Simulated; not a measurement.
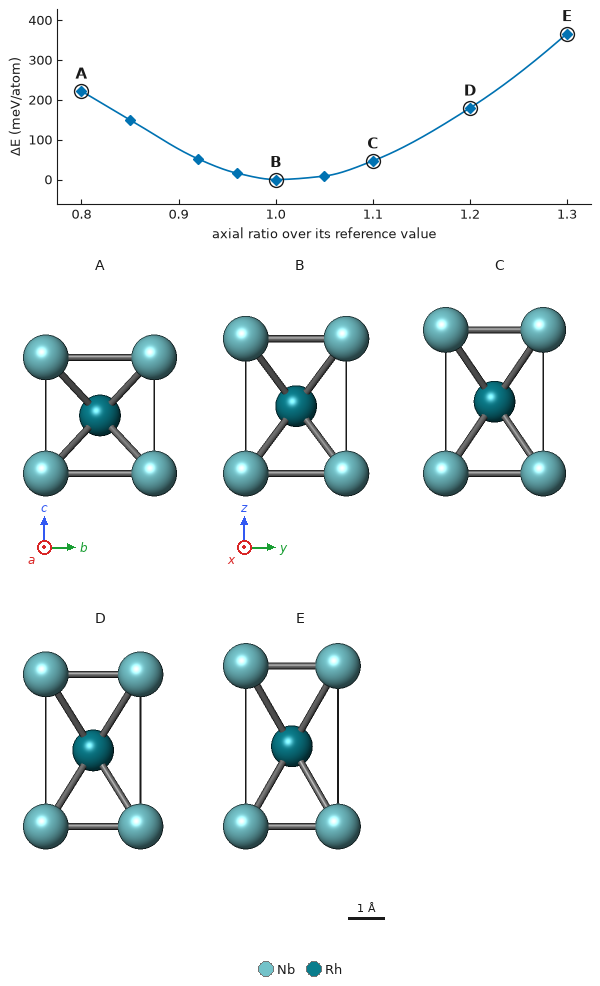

Energy scan for crystalline NbRh (P4/mmm), in which the ratio of the cell's length along z to its lengths across, counted as 1 for the reference, is changed at fixed volume (a c/a path), with the atoms kept at their fractional coordinates. x, y and z are the Cartesian axes of the input. The lettered frames are marked on the plot. Style: ball-and-stick. Shown: the cell of the calculation, along the a axis.

The calculation used DFT PBEsol, scalar-relativistic, plane waves, PAW. Set-up: plane-wave cutoff 420 eV; k-point mesh 18 × 18 × 14; occupations gaussian; smearing width 0.15 eV; no spin polarisation. Energies (free energies at the smearing named) are counted from the cell as listed in its source, which wasn't relaxed.

Q: Describe the profile.

A: Of the computed points the lowest is at the relative ratio 1.00, 0 meV/atom. The unrelaxed reference is under a pressure of −0.8 GPa. The distortion keeps the space group P4/mmm. At the relative ratio 1.30 the cell of the drawing goes a 2.842 → 2.604 Å, b 2.842 → 2.604 Å, c 3.809 → 4.537 Å.

Cost: 9 of the runs behind this (PBEsol single point; inputs of 2 atoms) needed 7.6 to 11 s of wall time each (median 9.3 s), on one thread of Intel Xeon Platinum 8488C (Sapphire Rapids). The hosts were shared, and the program was a development build.
